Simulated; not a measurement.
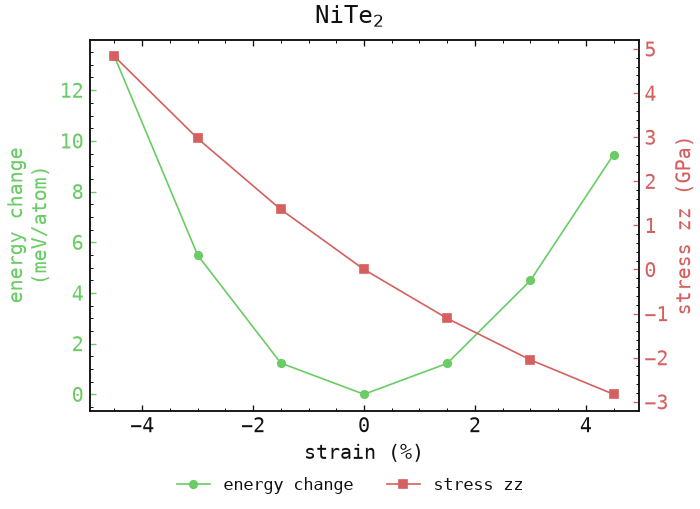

The plot gives the computed energy change and stress zz against strain for NiTe₂, space group P-3m1 (No. 164).

Cell as given: a = 3.841 Å, b = 3.841 Å, c = 5.117 Å, α = 90.00°, β = 90.00°, γ = 120.00°; 3 atoms.

Computed with an electronic-structure code: energy, stress and cell of a relaxed crystal along a series of strains, atoms and what the cell freedom names relaxed within the symmetry; stress is positive in compression; plane waves with PAW datasets, Γ-centred k mesh; energies extrapolated to zero smearing. Level: PBE with D3(BJ), no spin polarisation.

wave cutoff 420 eV; k mesh 12×12×8; occupations Gaussian; smearing width 0.1 eV; strain kind stretch along c with a and b held; cell freedom cell held, only c stretched.

Tabulate the plotted points.

```
strain (%)  energy change (meV/atom)  stress zz (GPa)
      -4.5                     13.33             4.83
      -3.0                      5.49             2.97
      -1.5                      1.23             1.36
       0.0                      0.00             0.00
       1.5                      1.22            -1.11
       3.0                      4.49            -2.05
       4.5                      9.46            -2.83
```

Note: no spin polarisation, a magnetic state may lie lower.

Wall times with 3 atoms in the input: PBE+D3(BJ) single point, 10 s; PBE+D3(BJ) relaxation (6 runs), 28 to 37 s each. They ran on one thread (processor not recorded). This isn't a like-for-like benchmark. The program was a development build.
